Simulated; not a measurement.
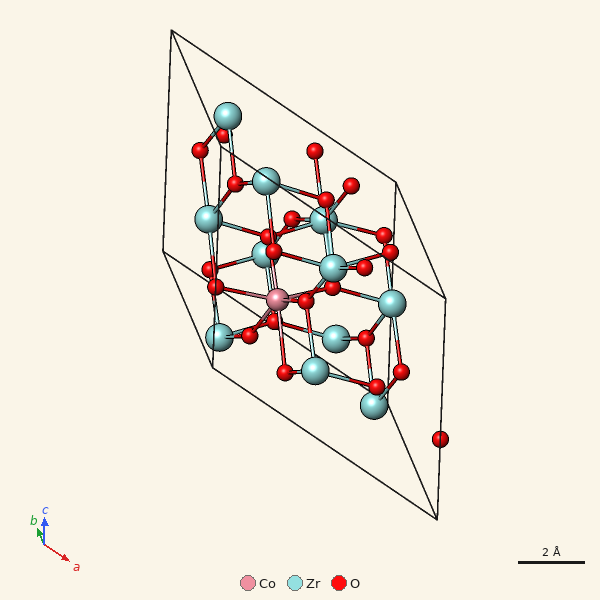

Shown here is a ball-and-stick view of the crystal, taken from a general direction. The wireframe shows the supercell. The host is ZrO₂, in a cell of 30 sites, and the cell carries a charge of -1.

> What imperfection does the supercell contain?

Cobalt on a zirconium site (a substitutional impurity). It is bonded to six O at about 1.9 to 2.3 Å. Some metal-metal contacts may not be counted.

Method used: unnamed code, DFT PBE, scalar-relativistic, plane waves, PAW. It ran with a basis cut at 420 eV, a 2×2×2 k-point mesh, Gaussian smearing of 0.01 eV, collinear spins.

> Does the defect leave unpaired spin?

Yes, a net moment of 4.0 μB per cell in this solution.

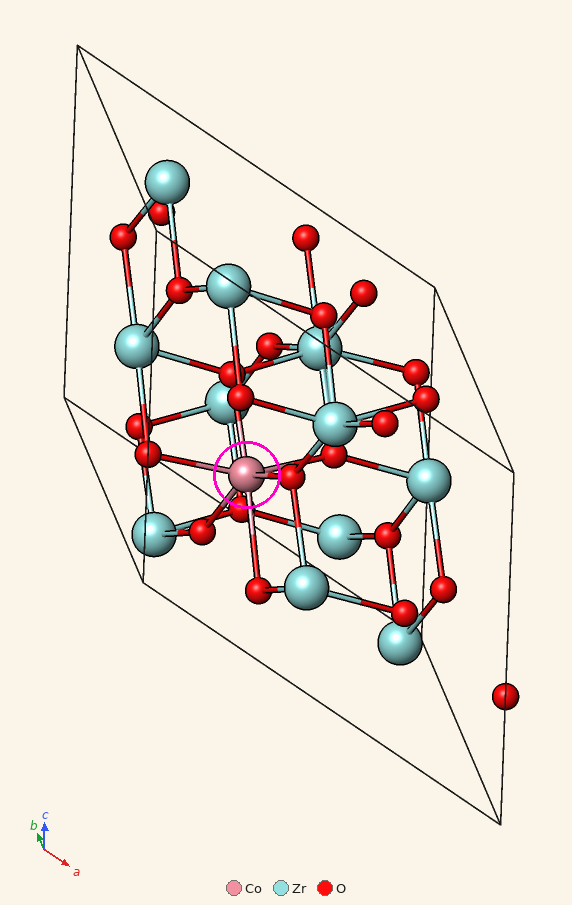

The same cell with a ring at the defect's site.

The atoms were relaxed in the host's cell with the program, DFT PBE, scalar-relativistic, plane waves, PAW.

The PBE relaxation behind this (30 atoms in its input) took 2.2 min of wall time on 4 threads of Intel Xeon 6975P-C (Granite Rapids), with a peak memory of 1.9 GiB. The machine was shared, so the time is rough. The program was a development build.
